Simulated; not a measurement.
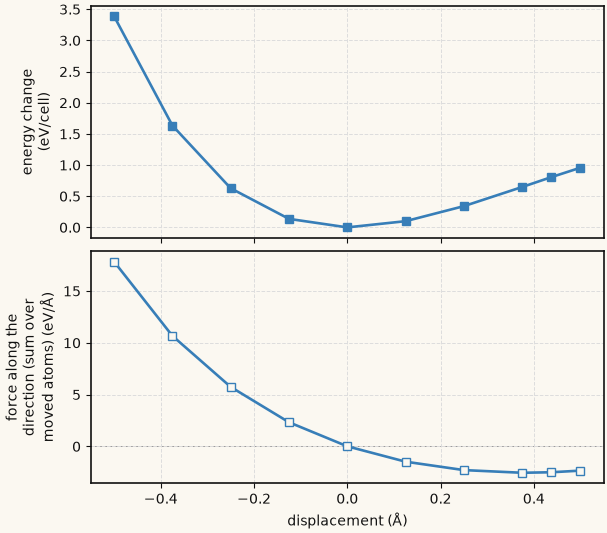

Plotted: energy change and force along the direction (sum over moved atoms) against displacement for InP, space group P6_3mc (No. 186).

Starting cell:
```xyz
4
Lattice="4.1681 0.0000 0.0000 -2.0841 3.6097 0.0000 0.0000 0.0000 6.8400" Properties=species:S:1:pos:R:3 pbc="T T T"
In    2.0841    1.2032    3.4213
In    0.0000    2.4065    0.0013
P     2.0841    1.2032    5.9837
P     0.0000    2.4065    2.5637
```

How it was computed, with an electronic-structure code: all atoms of one element of a crystal moved along a line, all else fixed, by plane-wave density functional theory with PAW datasets, free energies less that of the undisturbed cell; scalar-relativistic. Level: PBEsol, no spin polarisation.

- wave cutoff: 420 eV
- k mesh: 12×12×6
- occupations: Gaussian
- smearing width: 0.05 eV
- k shift: (0, 0, 0) (mesh steps)
- start: as given
- moved element: P
- direction: (0, 0, 1) (Cartesian unit vector)

### Is the given structure stable along this path?

Yes: the energy rises on both sides of the starting structure, which is therefore a minimum along this path.

### What does the force along the direction (sum over moved atoms) do across the range?

It goes from 17.8 eV/Å at displacement −0.5000 Å to −2.3 eV/Å at 0.5000 Å, not monotonically, with a low of −2.5 eV/Å at 0.3750 Å, and changes sign near 0.00 Å.

### What does the calculation give for the harmonic force constant k (E = k x²/2 near the start)?

15 eV/Å².

Caveats: gap closes along the scan on a mesh chosen for the insulator; reference crystal is not relaxed.

Run times: 10 of the runs behind this (PBEsol single point; inputs of 4 atoms) took 32 to 45 s of wall time each (median 34 s), on one thread of AMD EPYC (Zen 3). Launch command: `dft run input.yaml --threads 1 --pin off --max-ram 2560MiB --backend cpu --events-out ev --progress --plain --runs-dir out`. The hosts were shared with other jobs. The program was a development build.
